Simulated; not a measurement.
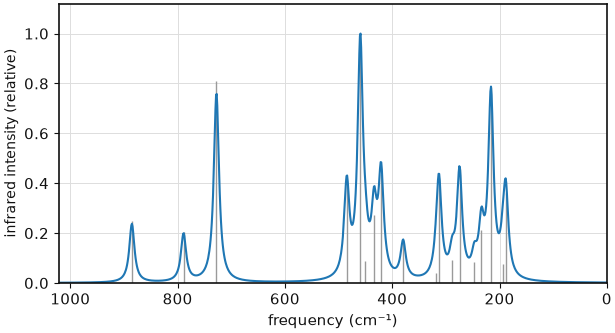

Plotted: infrared spectrum of the zone-centre phonons for Nb₂O₅, space group C2/c (No. 15). Lines are broadened by Lorentzians of 12 cm⁻¹ full width; the spectrum is scaled to its strongest line. These are zero-field (TO) frequencies; inactive modes don't show.

Structure:
```
CELL_PARAMETERS angstrom
6.39338 -2.44330 0.04342
6.39338 2.44330 0.04342
-1.41353 0.00000 5.36874
ATOMIC_POSITIONS crystal
Nb 0.38205 0.89922 0.75457
Nb 0.10078 0.61795 0.74543
Nb 0.61795 0.10078 0.24543
Nb 0.89922 0.38205 0.25457
O 0.44129 0.33730 0.52339
O 0.66270 0.55871 0.97661
O 0.55871 0.66270 0.47661
O 0.33730 0.44129 0.02339
O 0.72401 0.86473 0.87200
O 0.13527 0.27599 0.62800
O 0.27599 0.13527 0.12800
O 0.86473 0.72401 0.37200
O 0.10578 0.89422 0.75000
O 0.89422 0.10578 0.25000
```

Calculation: infrared-active and silent optical phonons at the zone centre of an insulator with atoms at rest in the given cell, intensity summed over the level, zero macroscopic field, imaginary frequencies are negative, field response on a mesh refined by the program; PAW. Level: PBEsol, no spin polarisation.

| setting | value |
| --- | --- |
| wave cutoff | 420 eV |
| k mesh | 6×6×4 |
| occupations | fixed |
| pressure | 0 GPa |

Q: Which are the strongest infrared lines?

A: The strongest infrared line is at 459.5 cm⁻¹, followed by 727.6 (81 % of it), 216.0 (79 % of it) and 274.5 (46 % of it).

The PBEsol phonon run behind this took 12 min of wall time on 4 threads of Arm Neoverse V1, with a peak memory of 3.9 GiB. Command: `dft run input.yaml --threads 4 --pin off --max-ram 12288MiB --backend cpu --events-out ev --progress --plain --runs-dir out`. The host was shared, so the time is rough. The program was a development build.
